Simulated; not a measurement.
Run report: ZrO2, field-gradient calculation (part 1 of 2)

- system: ZrO2 (P2₁/c, 12 atoms in the cell)
- method: DFT, r2SCAN, plane-wave PAW, default files, scalar-relativistic, no spin polarisation

The structure derives from an entry of the Crystallography Open Database. It belongs to a series of runs on one base structure; here: functional r2SCAN. Figures and captions count atoms from 1; the log counts them from 0 in places.

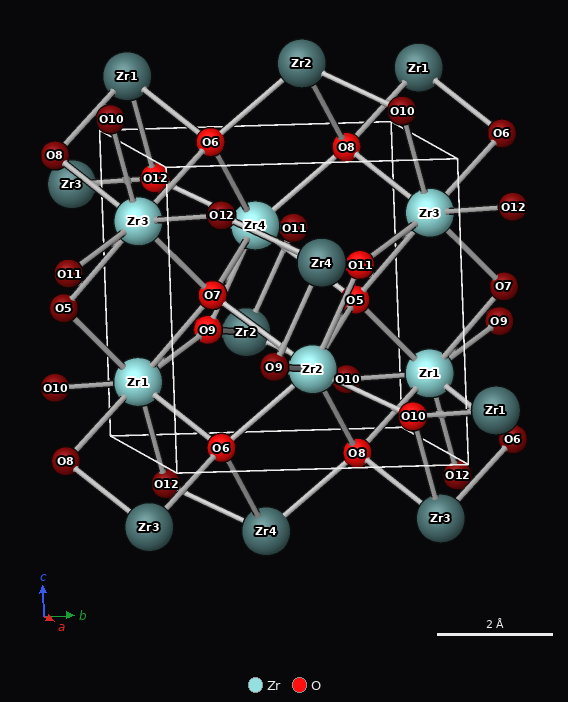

Fig. 1: The structure as given in the input (ball-and-stick view of the cell of the calculation, seen slightly off an axis; neighbours outside the cell are drawn fainter; atoms are numbered from 1 in the order of the input). Near neighbours in the crystal (not all of them lie inside the picture): Zr has 7 O at 2.05 to 2.27 Å; O has 4 Zr at 2.15 to 2.27 Å; O has 3 Zr at 2.05 to 2.16 Å.

Input file
```yaml
crystal:
  lattice:
    - [5.1487, 0.0, 0.0]
    - [0.0, 5.2023, 0.0]
    - [-0.8477618041, 0.0, 5.2551587544]
  atoms:
    - { symbol: Zr, position: [0.2762, 0.0397, 0.209] }
    - { symbol: Zr, position: [0.7238, 0.5397, 0.291] }
    - { symbol: Zr, position: [0.7238, 0.9603, 0.791] }
    - { symbol: Zr, position: [0.2762, 0.4603, 0.709] }
    - { symbol: O, position: [0.449, 0.7559, 0.4792] }
    - { symbol: O, position: [0.551, 0.2559, 0.0208] }
    - { symbol: O, position: [0.551, 0.2441, 0.5208] }
    - { symbol: O, position: [0.449, 0.7441, 0.9792] }
    - { symbol: O, position: [0.0694, 0.3315, 0.3463] }
    - { symbol: O, position: [0.9306, 0.8315, 0.1537] }
    - { symbol: O, position: [0.9306, 0.6685, 0.6537] }
    - { symbol: O, position: [0.0694, 0.1685, 0.8463] }
kpoints:
  mp_grid: { grid: [5, 5, 5] }
scf:
  occupations: { method: fermi_dirac, width: 0.01 }
hamiltonian:
  xc: r2scan
  pseudopotentials: { kind: paw }
output:
  forces: true
  stress: true
  populations: true
  efg:
    quadrupole_moments_barn: { Zr: -0.176, O: -0.02558 }
    contact_densities: true
  write_density: true
  write_potential: true
  elf: true
  volumetric_format: npy
```

Hardware: 1 thread of Arm Neoverse N1, 54 GiB of memory available, shared host.

Launched with:
```bash
dft run input.yaml --threads 1 --pin off --max-ram 3072MiB --backend cpu --events-out ev --progress --plain --runs-dir out
```

The program's output
```
Zr: output.efg is read without spin–orbit coupling, which moves field gradients at and beside such atoms by some per cent and up to a factor of two; PAW files take it under magnetization.noncollinear and magnetization.spin_orbit
Engine: dft, aarch64-unknown-linux-gnu
Pseudopotentials: kind: paw
Pseudopotential: Zr, paw, valence charge 12, recommended cutoff 500 eV (meta_gga), Zr.paw
Pseudopotential: O, paw, valence charge 6, recommended cutoff 500 eV (meta_gga), O.paw
Functional definition: r2SCAN
  parameter k0 = 0.174
  parameter k1 = 0.065
  parameter a1 = 4.9479
  exchange = r2scan_x(k0 = k0, k1 = k1, a1 = a1)
  correlation = r2scan_c
Crystal: 12 atoms, lattice volume = 140.760 Å³
Basis set: ecut = 500 eV, 3617 PW (Γ), exchange–correlation on 160×160×160 points (64 copies of the dense FFT grid, shifted against one another)
Bands: 60, of which v1, the nominal top of the filled ones, is band 48 counted from 1 (47 counted from 0)
Symmetry: 4 space group operations
Space group: P21/c (ITA 14), of the structure as read, at distance tolerance 5.2e-5 Å
k-points: 39 of 125
Non-local potential: Zr, projectors of the file, l = 0: 3, l = 1: 2, l = 2: 2, l = 3: 2
Non-local potential: O, projectors of the file, l = 0: 2, l = 1: 2, l = 2: 1
PAW form: soft (Blöchl's): semilocal exchange-correlation on the pseudo side does not see the compensation charge
PAW frozen core: Zr, regenerated for the run's functional (the file was generated under x = pbe(κ = 0.804, μ = 0.2195149727645171), c = pbe(β = 0.06672455060314922))
PAW frozen core: O, regenerated for the run's functional (the file was generated under x = pbe(κ = 0.804, μ = 0.2195149727645171), c = pbe(β = 0.06672455060314922))
PAW one-centre angular grid: Zr, 590 points (default); XC on 160 Gauss nodes
PAW one-centre angular grid: O, 302 points (default); XC on 160 Gauss nodes
Initial density: superposition of atomic densities (neutral atoms: chi_scale 0, normalization atom), corrected by the library's trained network
Initial wavefunctions: pseudopotential atomic-orbital guess
Functional: x = r2scan, c = r2scan; τ floored in thin density (d = 2e-4 eV/Å³)
SCF iter   1: F=—  HF=-21352.674587 eV  |F-HF|=—  |Δ(HF+E_count)|=         —  Δρ=1.41e-2  dr2=3.35e-1  dr2_τ=7.38e-1  ethr=1.77e-3  ⟨swp⟩=5.8  Hψ=8190  notcnv=0  defer=36
preconditioner: auto → Resta (q_TF=auto, 2.560 Å⁻¹)  ε∞=3.7  [insulator: Δε(μ)=4.499 eV  Ē_g=17.814 eV  σ=0.010 eV  W_gap=1.00  n_scr=34 (ndim 8)  ℏωp=29.4 eV  f_vac=0.028  D(μ)=0.00/eV (n_scr^D=0)  ε∞_Penn≈3.7]
SCF iter   2: F=—  HF=-21352.901262 eV  |F-HF|=—  |Δ(HF+E_count)|=   2.27e-1  Δρ=6.53e-3  dr2=2.60e-2  dr2_τ=1.28e-2  ethr=3.49e-4  ⟨swp⟩=2.1  Hψ=4155  notcnv=0  defer=238
SCF iter   3: F=—  HF=-21352.900524 eV  |F-HF|=—  |Δ(HF+E_count)|=   7.39e-4  Δρ=2.72e-3  dr2=5.46e-3  dr2_τ=7.48e-4  ethr=2.71e-5  ⟨swp⟩=2.5  Hψ=4187  notcnv=0  defer=238
SCF iter   4: F=—  HF=-21352.900672 eV  |F-HF|=—  |Δ(HF+E_count)|=   1.48e-4  Δρ=5.17e-4  dr2=2.31e-4  dr2_τ=4.88e-5  ethr=5.69e-6  ⟨swp⟩=2.5  Hψ=4055  notcnv=0  defer=238
SCF iter   5: F=—  HF=-21352.900708 eV  |F-HF|=—  |Δ(HF+E_count)|=   3.64e-5  Δρ=2.16e-4  dr2=5.52e-5  dr2_τ=1.01e-5  ethr=2.40e-7  ⟨swp⟩=2.0  Hψ=3461  notcnv=0  defer=238
SCF iter   6: F=—  HF=-21352.900710 eV  |F-HF|=—  |Δ(HF+E_count)|=   1.29e-6  Δρ=5.00e-5  dr2=3.32e-6  dr2_τ=2.78e-7  ethr=5.75e-8  ⟨swp⟩=2.0  Hψ=3045  notcnv=0  defer=238
SCF iter   7: F=—  HF=-21352.900710 eV  |F-HF|=—  |Δ(HF+E_count)|=   7.27e-7  Δρ=2.51e-5  dr2=9.09e-7  dr2_τ=5.62e-8  ethr=3.46e-9  ⟨swp⟩=2.2  Hψ=3805  notcnv=0  defer=238
SCF iter   8: F=-21352.900710 eV  HF=-21352.900710 eV  |F-HF|=1.38e-9  |Δ(HF+E_count)|=   1.44e-7  Δρ=2.80e-6  dr2=9.49e-9  dr2_τ=1.39e-9  ethr=1.04e-10  ⟨swp⟩=14.1  Hψ=17209  notcnv=0
SCF 1 converged in 8 iterations: F = -21352.900710 eV  dr2 = 9.49e-9
  greatest PAW one-centre occupation: 0.991 electrons in one spin orbital (limit 2), on the Zr atom at site 3 (counted from 0), in its partial waves of l = 1
```

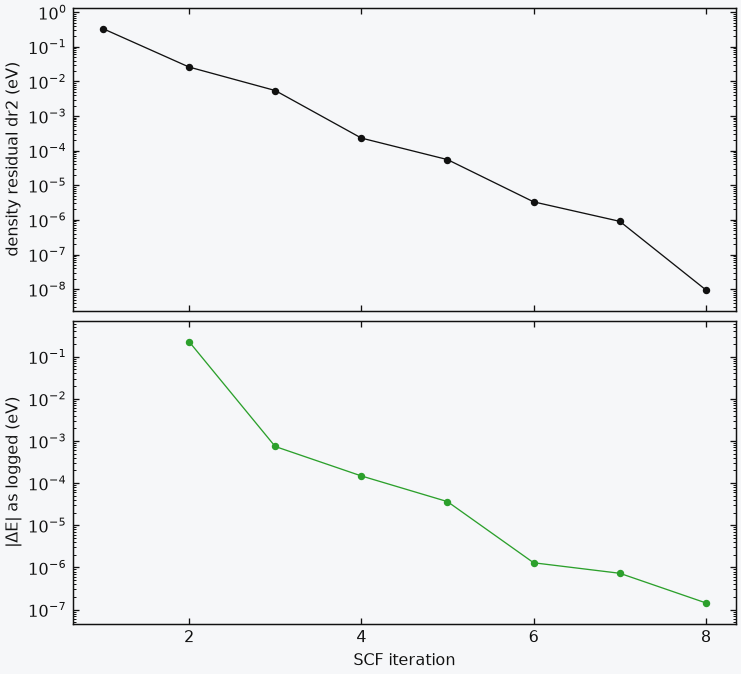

Fig. 2: Convergence of the self-consistent field: density residual dr2 and size of the energy change against the SCF iteration. The residual falls at every step.

```
SCF converged after 8 iterations
Free energy (F): -21352.900710 eV
Harris-Foulkes:  -21352.900710 eV  (|F-HF|=1.38e-9)
Internal energy: -21352.900710 eV  (E = F + TS)
E sigma→0 (E₀):  -21352.900710 eV
Fermi energy:    12.282766 eV
--- Per-component energies (eV) ---
  E_band       = -442.642231
  E_kinetic    = 2757.078133
  E_local      = -5078.375360  (includes V_loc(G=0)·N_el)
  E_nonlocal   = 678.204503
  E_hartree    = 1706.448393
  E_xc         = -1221.653312
  E_vxc        = -1704.960259  (∫ρ·V_xc dr)
  E_paw        = -13158.506480  (= ΣΔE_a)
  E_vpaw       = -611.467497  (= ΣTr[D̂ρ^β])
  E_aug_tail   = 0.008199  (compensation charges beyond the density's cutoff)
  E_vtau       = 103.967801  (kinetic-family band-sum trace: ∫τ·v_τ [+ j·A + Jᵃ·Aᵃ] dr)
  E_ewald      = -7035.190292
  E_core_change = -0.914494  (= ΣΔE_core)
  E_smearing   = -0.000000  (= −TS)
  E_closure    = -0.000000  (closes the sum)
  Σ components = -21352.900710   (vs F -21352.900710, Δ=0.00e0)
--- Forces (eV/Å), atoms counted from 1 ---
  atom   1  Zr    -0.05286141     0.09007895     0.05600447
  atom   2  Zr     0.05286141     0.09007895    -0.05600447
  atom   3  Zr     0.05286141    -0.09007895    -0.05600447
  atom   4  Zr    -0.05286141    -0.09007895     0.05600447
  atom   5  O      0.00611192     0.10819639    -0.03504589
  atom   6  O     -0.00611192     0.10819639     0.03504589
  atom   7  O     -0.00611192    -0.10819639     0.03504589
  atom   8  O      0.00611192    -0.10819639    -0.03504589
  atom   9  O     -0.02886119    -0.00229689    -0.04405469
  atom  10  O      0.02886119    -0.00229689     0.04405469
  atom  11  O      0.02886119     0.00229689     0.04405469
  atom  12  O     -0.02886119     0.00229689    -0.04405469
  max |Σ_I F_I| component: 1.39e-17 eV/Å
--- Stress (GPa, compression-positive) ---
        1.229167       0.000000      -0.351772
        0.000000       1.784678       0.000000
       -0.351770       0.000000       1.232867
  P = ⅓ Tr σ = 1.4156 GPa (14.156 kbar)
--- PAW observables at the nuclei: V_zz in 10²¹ V/m², potentials from the cell's mean, atoms counted from 1 ---
  atom   1  Zr V_zz =    +5.147134   η = 0.2108   by run symmetry: allowed   C_q = -21.9045 MHz
            electrostatic potential = -5924.654136 V   contact ρ = 490169.241050 e/Å³
  atom   2  Zr V_zz =    +5.147134   η = 0.2108   by run symmetry: allowed   C_q = -21.9045 MHz
            electrostatic potential = -5924.654136 V   contact ρ = 490169.241050 e/Å³
  atom   3  Zr V_zz =    +5.147134   η = 0.2108   by run symmetry: allowed   C_q = -21.9045 MHz
            electrostatic potential = -5924.654136 V   contact ρ = 490169.241050 e/Å³
  atom   4  Zr V_zz =    +5.147134   η = 0.2108   by run symmetry: allowed   C_q = -21.9045 MHz
            electrostatic potential = -5924.654136 V   contact ρ = 490169.241050 e/Å³
  atom   5  O  V_zz =    +1.088726   η = 0.6023   by run symmetry: allowed   C_q = -0.6734 MHz
            electrostatic potential = -627.469207 V   contact ρ = 2151.349549 e/Å³
  atom   6  O  V_zz =    +1.088726   η = 0.6023   by run symmetry: allowed   C_q = -0.6734 MHz
            electrostatic potential = -627.469207 V   contact ρ = 2151.349549 e/Å³
  atom   7  O  V_zz =    +1.088726   η = 0.6023   by run symmetry: allowed   C_q = -0.6734 MHz
            electrostatic potential = -627.469207 V   contact ρ = 2151.349549 e/Å³
  atom   8  O  V_zz =    +1.088726   η = 0.6023   by run symmetry: allowed   C_q = -0.6734 MHz
            electrostatic potential = -627.469207 V   contact ρ = 2151.349549 e/Å³
  atom   9  O  V_zz =    +1.007977   η = 0.5971   by run symmetry: allowed   C_q = -0.6235 MHz
            electrostatic potential = -627.965212 V   contact ρ = 2151.693053 e/Å³
  atom  10  O  V_zz =    +1.007977   η = 0.5971   by run symmetry: allowed   C_q = -0.6235 MHz
            electrostatic potential = -627.965212 V   contact ρ = 2151.693053 e/Å³
  atom  11  O  V_zz =    +1.007977   η = 0.5971   by run symmetry: allowed   C_q = -0.6235 MHz
            electrostatic potential = -627.965212 V   contact ρ = 2151.693053 e/Å³
  atom  12  O  V_zz =    +1.007977   η = 0.5971   by run symmetry: allowed   C_q = -0.6235 MHz
            electrostatic potential = -627.965212 V   contact ρ = 2151.693053 e/Å³
--- Band table (eV; the first three rows and the last of 39) ---
  k-point 0: bands = ["-38.8232", "-38.7584", "-38.7500", "-38.7500", "-16.8061", "-16.7457", "-16.7308", "-16.3655", "-16.2713", "-16.1976", "-16.1406", "-16.1087", "-16.0685", "-16.0375", "-15.9933", "-15.9157", "-8.4191", "-7.4712", "-7.3123", "-7.1967", "-6.6083", "-6.5091", "-6.2863", "-6.1761", "5.1274", "5.1339", "5.5492", "5.7000", "5.7274", "6.0775", "6.9102", "7.0533", "7.3532", "7.5469", "7.6101", "7.6748", "8.2726", "8.3113", "8.3778", "8.4216", "8.5249", "8.9650", "9.0641", "9.3780", "9.5841", "9.6806", "9.9702", "10.1963", "14.7237", "15.0982", "15.3453", "15.6361", "15.7188", "16.1177", "16.2283", "16.5478", "16.5731", "17.1410", "17.2451", "17.2891"]
  k-point 1: bands = ["-38.8169", "-38.7640", "-38.7506", "-38.7501", "-16.7666", "-16.7054", "-16.6691", "-16.4064", "-16.3348", "-16.1662", "-16.1404", "-16.1311", "-16.0755", "-16.0365", "-16.0027", "-15.9791", "-8.2571", "-7.4242", "-7.2931", "-7.1675", "-6.6553", "-6.5800", "-6.3764", "-6.2229", "5.2189", "5.3232", "5.6365", "5.8134", "5.9717", "6.2092", "6.7801", "7.0209", "7.1932", "7.4430", "7.5918", "7.8028", "7.9414", "8.1919", "8.2600", "8.5408", "8.6352", "8.7842", "8.9869", "9.3560", "9.5130", "9.6325", "9.8478", "10.0416", "14.7646", "15.1066", "15.1529", "15.6059", "15.9416", "16.1221", "16.4177", "16.5005", "16.7340", "16.8804", "17.3036", "17.6652"]
```

Run time: the run behind this (12 atoms in its input) took 2.3 min of wall time on one thread of Arm Neoverse N1. The machine was shared, so the time is rough. The program was a development build.
